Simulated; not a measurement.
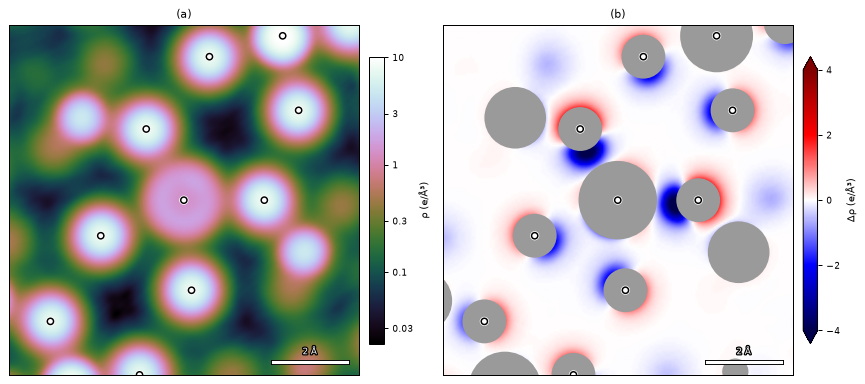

A point defect in TiO2, in a 48-site supercell (relaxed): (a) valence pseudo-density and (b) its difference from the perfect crystal, on a plane through the defect site (centre) and two of its neighbours; periodic copies of the defect may show near the edges. Circles mark nuclei; grey discs cover the cores in (b).

Host space group Pbcn; k mesh 2×2×2, Gaussian smearing of 0.05 eV; spin-polarised. Periodic copies of the defect are only 8.7 Å apart, so its states may overlap. The defect started at one place with small seeded moments; other sites and spin states weren't tried.

Level of theory: DFT PBE, scalar-relativistic, plane waves, PAW.

Which defect is it: La on a titanium site, an oxygen vacancy or a titanium vacancy?

La on a titanium site: the site holds an atom whose density differs from that of its host twins. Counted by group (filled d shells left out), the cell holds 1 valence electron fewer than the perfect one, and no moment. The electron count is odd, yet no moment remains: both spins share partly filled bands (by smearing, or filled at some k-points only), which isn't shown to be the ground state.

Run times: 3.4 min (neutral defect) and 8.6 s (perfect supercell), on 4 threads of Arm Neoverse V2, on a shared host.
